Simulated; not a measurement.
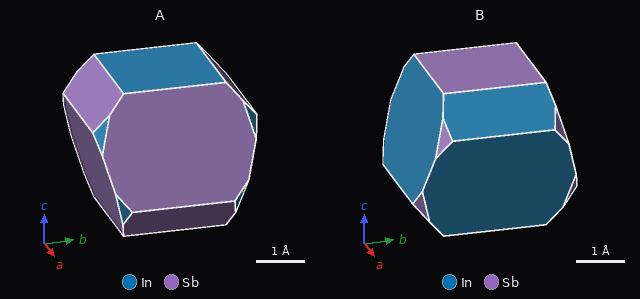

Computed Voronoi cells of the 2 sites of this structure, drawn to one scale and in one orientation; each face has the colour of the neighbour behind it.

InSb, space group I-4m2 (No. 119), a = 5.889 Å, b = 5.889 Å, c = 3.273 Å, α = 90.00°, β = 90.00°, γ = 90.00°

```
site  Wyckoff       x       y       z
  In       2c  0.0000  0.5000  0.2500
  Sb       2a  0.0000  0.0000  0.0000
```

Geometry: the structure of a calculation's input, shown in its standard cell.

Which cell belongs to which site?

A is In (10 faces above 1 % of the solid angle, 28.4 Å³, mostly facing Sb); B is Sb (10 faces above 1 % of the solid angle, 28.4 Å³, mostly facing In).

Timing: the LDA single point behind this (2 atoms in its input) was stopped at its time limit after 44 s of wall time on one thread (processor not recorded). The program was a development build.
